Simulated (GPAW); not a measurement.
# MoS2 (P-3m1) in GPAW: equation of state

Aim: energy against volume of MoS2 in PBEsol, for its equilibrium volume and stiffness.

All numbers are computed with GPAW 26.7.0; they aren't measurements. Logs are shortened: lines on timing, memory, paths and dates and some standing lists are left out, and cuts for length are marked. The log counts tension as positive stress, the text compression.

### Step 1. Starting point

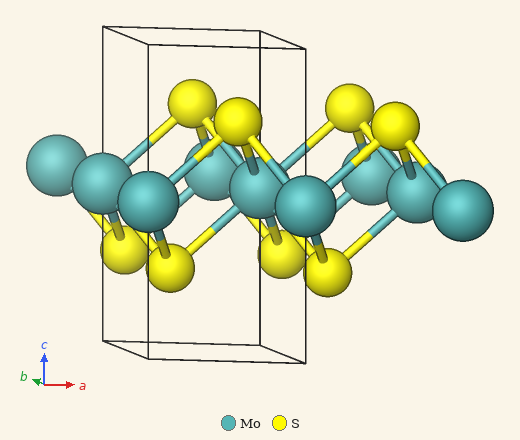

The structure, seen slightly off an axis (molybdenum teal, sulfur yellow).

Measurements of this composition are mostly on another form, of space group No. 194.

### Step 2. Equation of state, PBEsol

Contents of run.py:

```python
from ase import Atoms
from ase.eos import EquationOfState
from ase.io import Trajectory
from ase.units import GPa
from gpaw import GPAW, PW, setup_paths

setup_paths.insert(0, '.')

atoms = Atoms(['Mo', 'S', 'S'],
              cell=[[3.2274645616, 0.0, 0.0],
                    [-1.6137322808, 2.7950663001, 0.0],
                    [0.0, 0.0, 6.31247342]],
              scaled_positions=[[0.0, 0.0, 0.5],
                                [0.6666666667, 0.3333333333, 0.74468068],
                                [0.3333333333, 0.6666666667, 0.25531932]],
              pbc=True)

traj = Trajectory('eos.traj', 'w')
volumes, energies = [], []
for x in [0.94, 0.96, 0.98, 1.0, 1.02, 1.04, 1.06]:
    a = atoms.copy()
    a.set_cell(atoms.cell * x**(1 / 3), scale_atoms=True)
    calc = GPAW(mode=PW(600),
                xc='PBEsol',
                kpts={'size': (9, 9, 4), 'gamma': True},
                occupations={'name': 'fermi-dirac', 'width': 0.05},
                nbands=25,
                convergence={'density': 1e-05, 'energy': 1e-05},
                maxiter=150,
                txt=f'eos-{x:.2f}.txt')
    a.calc = calc
    energies.append(a.get_potential_energy(force_consistent=True))
    volumes.append(a.get_volume())
    p = -a.get_stress()[:3].mean() / GPa
    calc.write(f'eos-{x:.2f}.gpw')
    traj.write(a)
    print(f'{x:.2f} {volumes[-1]:10.4f} A^3 {energies[-1]:14.6f} eV {p:9.3f} GPa', flush=True)

v0, e0, B = EquationOfState(volumes, energies, eos='birchmurnaghan').fit()
print(f'V0 = {v0:.4f} A^3, E0 = {e0:.6f} eV, B0 = {B / GPa:.2f} GPa')
```

Potentials or basis: PAW data sets generated in the run's folder for this functional, pw.

Command:

```console
$ gpaw-setup -f PBEsol Mo S
$ OMP_NUM_THREADS=1 python run.py
```

Log:

```text
__  _  _
 | _ |_)|_||  |
 |__||  | ||/\| - 26.7.0

Input parameters:
  mode=PW(ecut=600.0),
  convergence={'density': 1e-05, 'energy': 1e-05},
  kpts=MonkhorstPack(size=(9, 9, 4), gamma=True),
  maxiter=150,
  nbands=25,
  occupations=Occupations(name='fermi-dirac', width=0.05),
  xc=XC(name='PBEsol')

Diagonalizing LCAO Hamiltonian
Converting LCAO to pw mode

            S

       Mo
         S

Atoms  # Å, Bohr magnetons
|   | symbol |         x |        y |        z |    initial magnetic moments |
|---|--------|-----------|----------|----------|-----------------------------|
| 0 |     Mo |  0.000000 | 0.000000 | 3.091806 | ( 0.0000,  0.0000,  0.0000) |
| 1 |      S |  1.580790 | 0.912669 | 4.604816 | ( 0.0000,  0.0000,  0.0000) |
| 2 |      S | -0.000000 | 1.825339 | 1.578795 | ( 0.0000,  0.0000,  0.0000) |

Unit cell  # Å
| periodic |         x |        y |        z |  lengths |     angles |
|----------|-----------|----------|----------|----------|------------|
|      yes |  3.161579 | 0.000000 | 0.000000 | 3.161579 |  90.000000 |
|      yes | -1.580790 | 2.738008 | 0.000000 | 3.161579 |  90.000000 |
|      yes |  0.000000 | 0.000000 | 6.183611 | 6.183611 | 120.000000 |

Number of symmetries: 12
Symmetry operations  # r_c * U_cc + t_c -> r_c
|    | kind |            matrix            |
|----|------|------------------------------|
|  0 |  σ   |  1, 1, 0,  0,-1, 0,  0, 0, 1 |
|  1 |  S6  |  1, 1, 0, -1, 0, 0,  0, 0,-1 |
|  2 |  E   |  1, 0, 0,  0, 1, 0,  0, 0, 1 |
|  3 |  C2  |  1, 0, 0, -1,-1, 0,  0, 0,-1 |
|  4 |  C2  |  0, 1, 0,  1, 0, 0,  0, 0,-1 |
|  5 |  C3  |  0, 1, 0, -1,-1, 0,  0, 0, 1 |
|  6 |  S6  |  0,-1, 0,  1, 1, 0,  0, 0,-1 |
|  7 |  σ   |  0,-1, 0, -1, 0, 0,  0, 0, 1 |
|  8 |  σ   | -1, 0, 0,  1, 1, 0,  0, 0, 1 |
|  9 |  i   | -1, 0, 0,  0,-1, 0,  0, 0,-1 |
| 10 |  C3  | -1,-1, 0,  1, 0, 0,  0, 0, 1 |
| 11 |  C2  | -1,-1, 0,  0, 1, 0,  0, 0,-1 |

BZ-sampling:
  Number of BZ points: 324
  Number of IBZ points: 43

  Monkhorst-Pack size: [9, 9, 4]
  Monkhorst-Pack shift: [0.0, 0.0, 0.125]

K-points  # in reciprocal-cell coordinates
|     |                                coordinates |     weight |
|-----|--------------------------------------------|------------|
|   0 | (  0.00000000,   0.00000000,   0.00000000) | 0.00308642 |
|   1 | (  0.00000000,   0.00000000,   0.25000000) | 0.00617284 |
|   2 | (  0.00000000,   0.00000000,   0.50000000) | 0.00308642 |
|   3 | (  0.11111111,   0.00000000,  -0.25000000) | 0.01851852 |
|   4 | (  0.11111111,   0.00000000,   0.00000000) | 0.01851852 |
|   5 | (  0.11111111,   0.00000000,   0.25000000) | 0.01851852 |
|   6 | (  0.11111111,   0.00000000,   0.50000000) | 0.01851852 |
|   7 | (  0.22222222,  -0.11111111,   0.00000000) | 0.01851852 |
|   8 | (  0.22222222,  -0.11111111,   0.25000000) | 0.03703704 |
|   9 | (  0.22222222,  -0.11111111,   0.50000000) | 0.01851852 |
| ... |                                            |            |
|  42 | (  0.44444444,   0.44444444,   0.50000000) | 0.01851852 |

Plane wave coefficients: 1801
Cutoff: 600.0 eV

Spin-components: 1 (collinear spins)
Bands:           25
Projectors:      16
Spin-degeneracy: 2
Datatype:        complex128

Parallelization:
  kpt:    1
  domain: 1
  band:   1

Density:
  Valence electrons: 26.0
  Components: 1
  Grid points: [18 18 35]
  Charge: 0.0  # |e|

Potential:
  Grid points: [18 18 35]

species:
  Mo:
    name:    Molybdenum
    Z:       42.0
    valence: 14
    core:    28
    charge:  0.0  # [|e|]
    compensation charges:
      type: gauss
      rc: 0.38  # [Å]
      lmax: 2
    cutoffs:
      filter: 2.16  # [Å]
      core: 1.42  # [Å]
    projectors
    | kind |    occ | energy [eV] | rcut [Å] |
    |------|--------|-------------|----------|
    |   4s |  2.000 |     -64.262 |    1.238 |
    |   5s |  1.000 |      -4.116 |    1.238 |
    |   4p |  6.000 |     -38.461 |    1.296 |
    |   5p |  0.000 |      -1.012 |    1.296 |
    |   4d |  5.000 |      -3.770 |    1.296 |
    |    d |        |      23.442 |    1.296 |

    Using partial waves for Mo as LCAO basis

  S:
    name:    Sulfur
    Z:       16.0
    valence: 6
    core:    10
    charge:  0.0  # [|e|]
    compensation charges:
      type: gauss
      rc: 0.24  # [Å]
      lmax: 2
    cutoffs:
      filter: 1.77  # [Å]
      core: 1.66  # [Å]
    projectors
    | kind |    occ | energy [eV] | rcut [Å] |
    |------|--------|-------------|----------|
    |   3s |  2.000 |     -17.192 |    0.974 |
    |   3p |  4.000 |      -6.978 |    0.979 |
    |    s |        |      10.020 |    0.974 |
    |    p |        |      20.234 |    0.979 |
    |    d |        |       0.000 |    0.900 |

    Using partial waves for S as LCAO basis

Reference energy: -131755.109894  # eV

eigensolver:
  PPCG
  Converge bands: occupied
  niter=2

density mixing:
  MSR1-Mixer
  Pratt-step length: 0.05
  Maximum mixing coefficient: 0.75
  Old densities: 10
  SVD Regularization: 0.005
  Good broyden scale: 1.0
  Trust region scale: 1.0
  Backstep threshold: 4.0
  History deletion threshold: 6.0
  Fourier metric: weight=20.0, sigma=0.015

occupation numbers:
  Fermi-Dirac:
    width: 0.0500  # eV

poisson solver:
  ecut: 4800.0  # eV

xc functional:
  name: PBEsol with 2 nearest neighbor stencil

convergence criteria:
[... 6 lines left out ...]
|iter     | |      energy | eigst |  dens |
|---------|-|-------------|-------|-------|
|iter:   1| |  -24.466504 | +0.42 |       |
|iter:   2| |  -23.922455 | -1.51 | -0.99 |
|iter:   3| |  -22.870005 | -1.26 | -1.06 |
|iter:   4| |  -22.837463 | -2.42 | -1.52 |
|iter:   5| |  -22.835671 | -3.12 | -1.83 |
|iter:   6| |  -22.832212 | -3.99 | -2.20 |
|iter:   7| |  -22.832184 | -4.81 | -2.87 |
|iter:   8| |  -22.832170c| -6.03 | -3.43 |
|iter:   9| |  -22.832171c| -7.56c| -4.21 |
|iter:  10| |  -22.832171c| -7.99c| -4.85 |
|iter:  11| |  -22.832171c| -8.67c| -5.69c|

Converged in 11 steps
Energy contributions relative to reference atoms: (reference = -131755.109894)

Energy contributions:
  Kinetic:           5.098839
  Coulomb:          -9.446042
  Zero:             -0.151865
  External:          0.000000
  Xc:              -18.329176
  Entropy:          -0.007853
  Spinorbit:         0.000000
  ----------------------------
  Free energy:     -22.836097
  Extrapolated:    -22.832171

dipole moment: (-5.923771, -10.260272, 0.000002)  # |e|*Ang

Fermi level: 8.287
Eigenvalues  # (at kpt = [0.000, 0.000, 0.000])
| band index |      eig [eV] | occ [0-2] |
|------------|---------------|-----------|
|          0 |       -53.420 |     2.000 |
|        ... |               |           |
|          7 |         4.013 |     2.000 |
|          8 |         4.013 |     2.000 |
|          9 |         6.413 |     2.000 |
|         10 |         7.056 |     2.000 |
|         11 |         7.222 |     2.000 |
|         12 |         7.222 |     2.000 |
[... 8 lines left out ...]
|         21 |        18.555 |     0.000 |
|         22 |        21.176 |     0.000 |
|        ... |               |           |
|         24 |        21.690 |     0.000 |

No gap
No difference between direct/indirect transitions

Stress tensor  # eV/Ang^3
|         x |         y |         z |
|-----------|-----------|-----------|
| -0.023323 |  0.000000 |  0.000000 |
|  0.000000 | -0.023323 |  0.000000 |
|  0.000000 |  0.000000 | -0.054274 |

# Writing to eos-0.94.gpw (mode='')
```

It took 4 min on 1 thread of Arm Neoverse V2, shared host; peak memory 0.3 GiB.

Results:

* Equilibrium volume: 18.50 Å³/atom
* Bulk modulus at fixed shape and positions: 141 GPa
* Pressure derivative of the bulk modulus: 4.4

Energy against volume, from the lowest point:
```csv
volume (Å³/atom),energy (meV/atom)
17.843,10.59
18.222,1.58
18.602,0.00
18.982,5.07
19.361,16.08
19.741,32.44
20.120,53.54
```

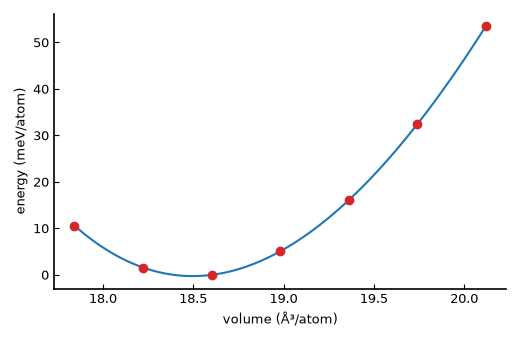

E(V) and its fit.

Caveat: the cell was scaled at fixed shape and fractional positions, which overstates the stiffness of a crystal with free parameters, most of all of layers and chains; this functional lacks dispersion, which binds the layers, so pressure and spacing across them come out too large.
